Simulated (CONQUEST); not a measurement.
Density-of-states run of GeSe (charge −1)

- system: GeSe (Fm-3m, 4 atoms in the cell, total charge −1)
- method: Kohn-Sham DFT of a periodic cell, PBEsol, PseudoDojo NC PBEsol, no spin polarisation (CONQUEST 1.3)

The structure derives from a Materials Project entry. The geometry was changed: volume scaled by 1.04.

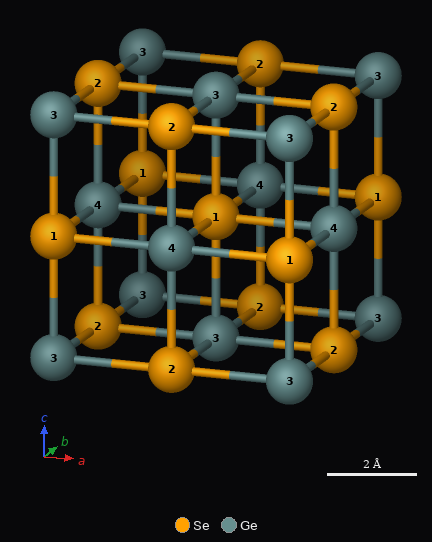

Fig. 1: The structure as given in the input (ball-and-stick view of the cell 2 times as large as that of the calculation, set on its symmetry axes, seen slightly off an axis; atoms are numbered from 1 in the order of the input).

Input file:
```
IO.Title GeSe
IO.Coordinates coords.dat
IO.FractionalAtomicCoords F
IO.Iprint 2
IO.Iprint_init 1
General.NumberOfSpecies 2
General.PseudopotentialType hamann
General.DistanceUnits A
General.NetCharge 1
AtomMove.TypeOfRun static
AtomMove.FullStress T
Grid.GridCutoff 120
DM.SolutionMethod diagon
Diag.MPMesh T
Diag.GammaCentred F
Diag.MPMeshX 5
Diag.MPMeshY 5
Diag.MPMeshZ 4
Diag.kT 0.00099223
minE.SCTolerance 1e-3
SC.MaxIters 100
IO.AtomChargeOutput T
SC.MaxPulay 2
IO.writeDOS T
IO.write_proj_DOS T
IO.DumpChargeDensity T
IO.DumpTotPot T
%block ChemicalSpeciesLabel
1 78.960 Se
2 72.610 Ge
%endblock
```

Run as:
```bash
Conquest, then PostProcessCQ with the Process lines added to Conquest_input
```

Log:
```
Simulation cell dimensions:     4.0240 A  x     4.0240 A  x     5.6908 A

      Atomic coordinates (A )
         Atom         X         Y         Z  Species
            1    0.0000    0.0000    5.3770        1
            2    3.8021    3.8021    0.0000        1
            3    0.0000    0.0000    0.0000        2
            4    3.8021    3.8021    5.3770        2

         Monkhorst-Pack mesh:   5 x   5 x   4
         Monkhorst-Pack mesh shift:     0.000000   0.000000   0.000000
        This calculation includes non-local pseudopotentials,
         with a maximum core radius of      7.09479220

    Job title: GeSe
    Job to be run: static calculation

    Ground state search:
      Support functions represented with PAO basis
      1:1 PAO to SF mapping
      Non-spin-polarised electrons
      Solving for the K matrix using diagonalisation
      Using Fermi-Dirac smearing

    Integration grid size:     40 x   40 x   60

    Integration grid spacing:  0.101 A  x 0.101 A  x 0.095 A

    Number of species:  2
    --------------------------------------------------------
    |   #  mass (au)  Charge (e)  SF Rad (A )  NSF  Label  |
    --------------------------------------------------------
    |   1     78.960      16.000        3.521    9  Se     |
    |   2     72.610      14.000        3.923    9  Ge     |
    --------------------------------------------------------
          SCF tolerance:                 0.00100000
          SCF iterations:               100

    LibXC version:  6. 2. 2
    Using the GGA functional Perdew, Burke & Ernzerhof SOL
    Using the GGA functional Perdew, Burke & Ernzerhof SOL

           radial cut-off to be used is taken to be max PAO cut-off radius for this species:    6.366323

           greatest ang. mom. for making density from PAOs:  2

           radial cut-off to be used is taken to be max PAO cut-off radius for this species:    7.094792

           greatest ang. mom. for making density from PAOs:  2
    Minimum blocs/proc is     1500. Maximum blocs/proc is     1500
    set_atom_dens: In set_atomic_density, electrons :      61.000000000000
 matrix_size & matrix_size_padH =           36          36

    Screened ion int: energy:    -325.625795733093 Ha

    new_SC_potl: Starting.  Tolerance:  0.10000E-02

    PulayMixSC: Starting Pulay mixing, A_up =  0.500 A_dn =  0.500
    PulayMixSC: Spin non-polarised calculation.
          Harris-Foulkes Energy            :      -420.641644792210627 Ha
          GroundState Energy (E-(1/2)TS)   :      -420.641824432999556 Ha
          Free Energy (E-TS)               :      -420.642004073788428 Ha
          DFT Total Energy                 :      -420.614637729505716 Ha
          Total number of electrons        :        60.999999999999169
    PulayMixSC: Pulay iteration     1 residual:              0.14829E-02
          Harris-Foulkes Energy            :      -420.623414211413660 Ha
          GroundState Energy (E-(1/2)TS)   :      -420.623566869939907 Ha
          Free Energy (E-TS)               :      -420.623719528466154 Ha
          DFT Total Energy                 :      -420.617740398358194 Ha
          Total number of electrons        :        61.000016989526635
    PulayMixSC: Pulay iteration     2 residual:              0.72050E-03
    PulayMixSC: Reached SCF tolerance of  0.72050E-03 after      2 iterations
      | Number of electrons      =        61.000017
      |* band energy as 2Tr[K.H] =       -68.266918238114926 Ha
      |  screened ion-ion energy =      -325.625795733092730 Ha
      |  Ha correction           =         1.360233741816774 Ha
      |  XC correction           =       -28.108092449437024 Ha
      | GS Energy as E-(1/2)TS   =      -420.623566869939907 Ha
      | Free Energy as E-TS      =      -420.623719528466154 Ha
      |* Harris-Foulkes energy   =      -420.623414211413660 Ha
      |* DFT total energy        =      -420.617740398358194 Ha
      |  estimated accuracy      =        -0.005673813055466 Ha
    get_E_and_F: Change in energy during last step of electronic optimisation:  0.18231E-01

    BIBLIOGRAPHY: Please consider citing the following references in the conquest.bib file

    CONQUEST:         Bowler2002pt, Miyazaki2004, Nakata2020
    Basis:            Bowler2019
    DM:               Bowler:2006xr
    Pseudopotentials: Hamann2013, Bowler2019
    XC references from LibXC:
```

File coords.dat:
```
    4.0240191530     0.0000000000     0.0000000000
    0.0000000000     4.0240191530     0.0000000000
    0.0000000000     0.0000000000     5.6908224620
4
  0.0000000000   0.0000000000   2.8454112310 1 T T T
  2.0120095765   2.0120095765   0.0000000000 1 T T T
  0.0000000000   0.0000000000   0.0000000000 2 T T T
  2.0120095765   2.0120095765   2.8454112310 2 T T T
```

File PostProcessCQ.log:
```
CONQUEST charge density conversion and STM image simulation

D. R. Bowler (UCL) and A. Nakata (NIMS)

  Creating projected density of states (pDOS); also generating DOS

  Calculating density of states (DOS)
    Reading k-points from eigenvalues file, not setting from input file
    Fermi level:     -0.10398 Ha   (=    -2.830 eV)
  Reading bands between   -0.100E+13Ha and    0.100E+13Ha
  Bands     1 to    36 were written out by CONQUEST
  DOS lower limit set by user:     -0.70400 Ha
  DOS upper limit set by user:      0.29600 Ha
  Sigma set by user:     0.005000 Ha
  Dividing DOS into   401 bins of width     0.002600 Ha
 iDOS_low is    19.999999999999662
  DOS between      -0.724 Ha and Ef integrates to       21.000 electrons
  DOS between      -0.724 Ha and       0.316 Ha integrates to       32.000 electrons

  Calculating projected density of states (DOS)
    Resolving in l
    Producing pDOS for all atoms in cell
  Opening block file: hilbert_make_blk.dat
  Original run on        1 processors
  Results of integrating pDOS between      -0.724 and       0.316 Ha (electrons per atom).
       Atom       Total        l=0        l=1        l=2
          1       6.405      1.939      4.466      0.000
          2       6.405      1.939      4.466      0.000
          3       4.095      1.942      2.147      0.005
          4       4.095      1.942      2.147      0.005
  Integrated pDOS:      21.000 electrons
```

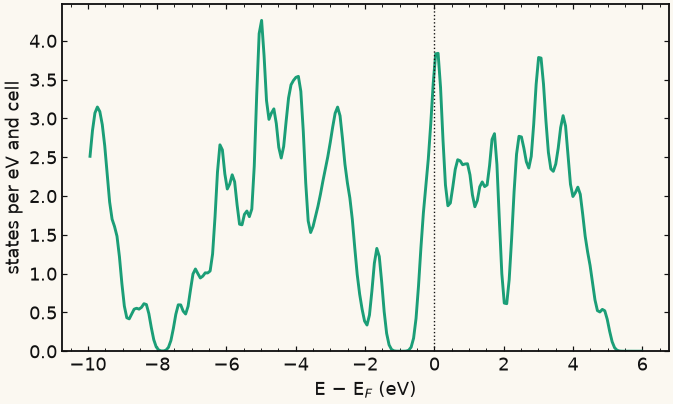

Fig. 2: Density of states from the levels on the mesh of the run, whose fine structure reflects that mesh, with energies from the Fermi level of the run. At the top of the window the curve may fall because the computed bands end.

Summary:

```json
{"quantity": "outcome", "value": "converged"}
{"quantity": "space group (tolerance 0.01 Å)", "value": "Fm-3m (225)"}
{"quantity": "electrons treated", "value": "61"}
{"quantity": "free energy", "value": "−11445.7545 eV"}
{"quantity": "Fermi energy of the self-consistent step", "value": "−2.830 eV"}
{"quantity": "gap on the k-point mesh", "value": "none (metallic)"}
{"quantity": "hardware", "value": "1 thread of Intel Xeon (Granite Rapids), 64 GiB of memory available, shared host"}
{"quantity": "wall time", "value": "4 s"}
{"quantity": "peak memory", "value": "0.28 GiB"}
```

Remarks:

Settings noted for this run: SC.MaxPulay set to 2; minE.SCTolerance set to 1e-3; Diag.GammaCentred set to F. The settings depart from the standard set-up of this series, which can bear on the numbers. Points of doubt noted for this run: output prints bohr positions as angstrom; small atomic basis.
